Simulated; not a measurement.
Input file:

```
crystal:
  lattice:
    - [3.0977750082, 0.0, 0.0]
    - [-1.5488875041, 2.6827518523, 0.0]
    - [0.0, 0.0, 16.7957060984]
  atoms:
    - { symbol: W, position: [0.3333333333, 0.6666666667, 0.0] }
    - { symbol: S, position: [0.6666666667, 0.3333333333, 0.9071447969] }
    - { symbol: S, position: [0.6666666667, 0.3333333333, 0.0928552031] }
basis:
  ecutwfc: 420
kpoints:
  mp_grid: { grid: [12, 12, 2] }
hamiltonian:
  xc: pbesol
  dispersion: d3bj
scf:
  occupations: { method: gaussian, width: 0.05 }
output:
  forces: true
  stress: true
  eigenvalues: true
  write_density: true
  write_potential: true
  elf: true
  volumetric_format: npy
```

Launched as:

```sh
dft run input.yaml --threads 1 --pin off --max-ram 2048MiB --backend cpu --events-out ev --progress --plain --runs-dir out
```

Below, planes, directions and counts refer to the conventional cell (a = 3.10 Å, b = 3.10 Å, c = 16.80 Å, α = 90.00°, β = 90.00°, γ = 120.00°).

Space group P-6m2; a structure from a database of computed crystals, not necessarily the ambient phase; changed on purpose from its base cell (mode 4 frozen in at +0.000 Å, equal normal strain along x, y and z -0.0083); not relaxed (largest force 0.5 eV/Å).

The calculation used an electronic-structure code, DFT PBEsol+D3(BJ), scalar-relativistic, plane waves, PAW.

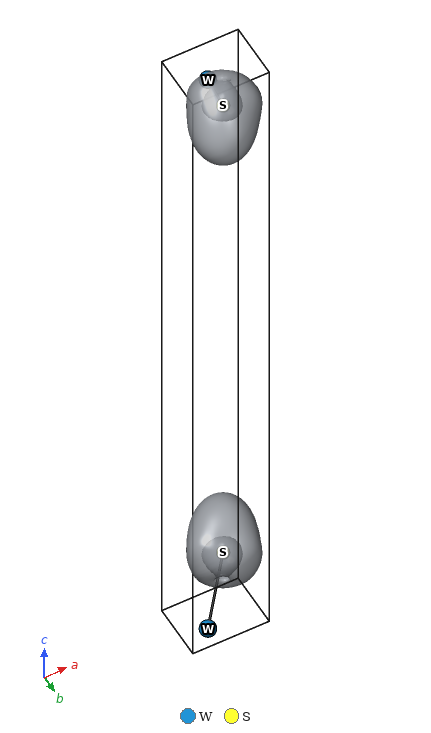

WS₂. Isosurface of the electron localisation function at 0.7 (grey), seen at an oblique angle. Only the valence region is drawn (cores and ρ < 0.01 e/Å³ removed). Sticks mark near contacts.

In a PAW calculation such maps are meaningful between the atoms, not at the nuclei.

### Describe the localisation domains.

The ELF exceeds this value in two regions wrapped around S (the valence shell of each), counted in one cell of 3 atoms. Regions shared between cells count once.

Values along some short contacts:
W–S (2.37 Å): the ELF peaks at about 0.85 in the valence shell of S, 0.8 Å from its nucleus, and is about 0.50 at the midpoint.

Run time: the PBEsol+D3(BJ) single point behind this (3 atoms in its input) took 5.3 s (wall time) on one thread of Intel Xeon 6975P-C (Granite Rapids), with a peak memory of 0.42 GiB. The host was shared, and the program was a development build.
